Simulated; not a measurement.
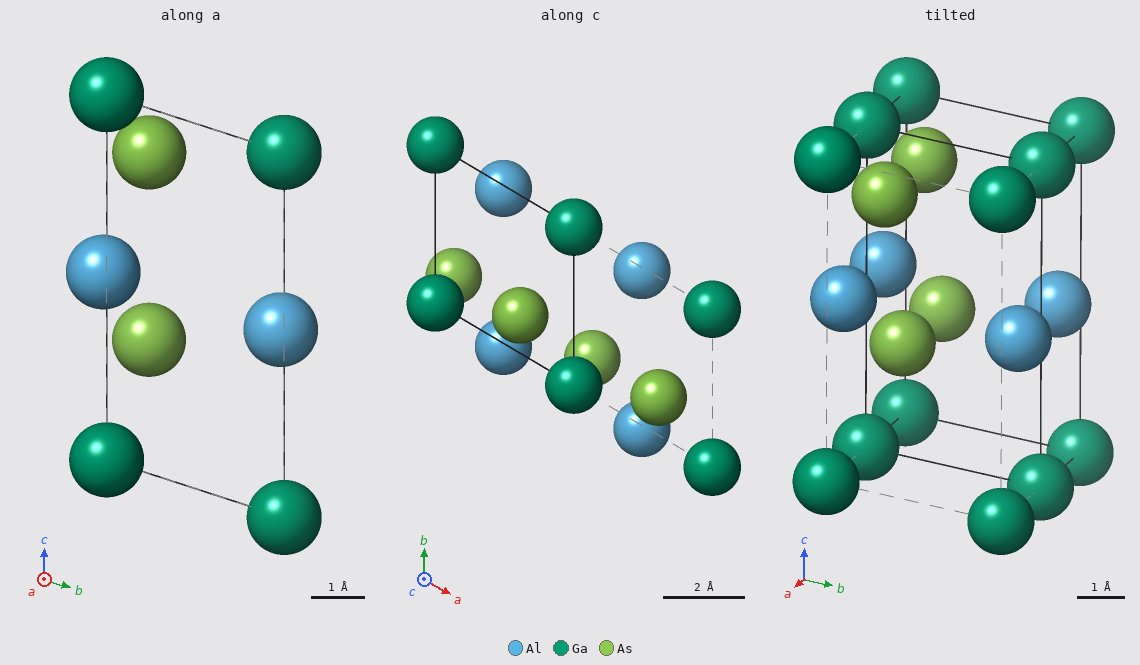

Structure drawing (spheres-only), viewed along the a axis, along the c axis and slightly off an axis. 2×1×1 cells are drawn; the solid outline is the unit cell.

- The formula is AlGaAs2.
- Apart from translations it has no symmetry (space group P1).
- One cell contains 1 Al, 1 Ga, 2 As, 4 atoms in all.
- The coordination shell of Al holds four As in a distorted tetrahedral arrangement at about 2.4 to 2.6 Å. The Ga atoms are each bonded to four As in a distorted tetrahedral arrangement at about 2.4 to 2.6 Å.

Starting structure: a structure listed in the Materials Project. The cell was then strained or its atoms displaced on purpose. It went into a calculation with the program.

At this level of theory the cell isn't at rest (force components up to 1.0 eV/Å), so its distances can differ from those at equilibrium, the more so the softer the solid.

Run time: the r2SCAN single point behind this (4 atoms in its input) took 2.5 min (wall time) on one thread of Intel Xeon at 2.5 GHz (Skylake/Cascade Lake), with a peak memory of 0.7 GiB. The host was shared with other jobs. The program was a development build.
